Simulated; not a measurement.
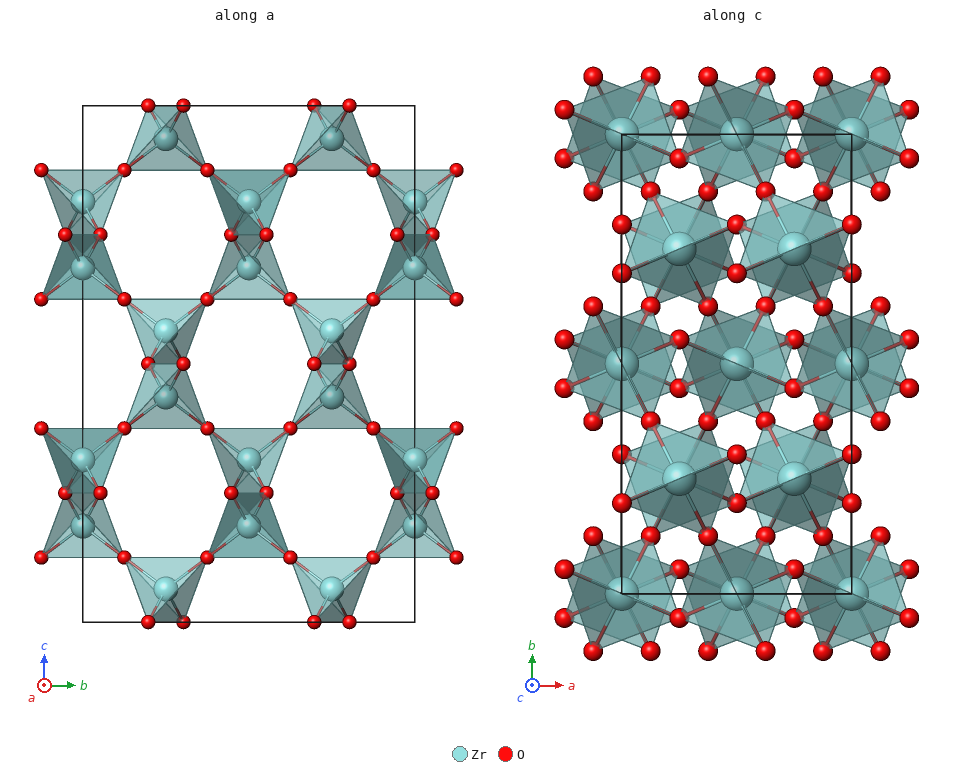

A polyhedral picture of a crystal structure, seen along the a axis and along the c axis. The lines enclose the conventional unit cell; boundary atoms appear with their images. A few atoms beyond the faces are included.

ZrO2, space group Fddd (No. 70), a = 5.84 Å, b = 11.67 Å, c = 18.15 Å, α = 90.00°, β = 90.00°, γ = 90.00°.

Level of theory and settings: unnamed code, DFT PBE, scalar-relativistic, plane waves, PAW, E_cut = 420 eV, k-points about 0.21 Å⁻¹ apart, Gaussian smearing of 0.02 eV, no spin polarisation.

Question: Is the electronic structure metallic or gapped?

Answer: An insulator at this level, with a gap of 4.66 eV.

Question: Under what pressure is the structure?

Answer: The computed pressure is 0.0 GPa, close to zero.

The structure was taken from a structure listed in the Materials Project, with elements exchanged, so it need not be a known form of the compound. Earlier steps of the study, as a rule a relaxation of our own, may have changed the cell and positions, so they can lie some per cent off the listed ones. It was the input of a calculation with the program.

The run behind this (12 atoms in its input, 2 SCF iterations) took 45 s (wall time) on 2 threads of Arm Neoverse V2, with a peak memory of 0.99 GiB. Command: `dft run input.yaml --threads 2 --pin off --max-ram 5120MiB --backend cpu --events-out ev --progress --plain --runs-dir out`. The host was shared with other jobs. The program was a development build.
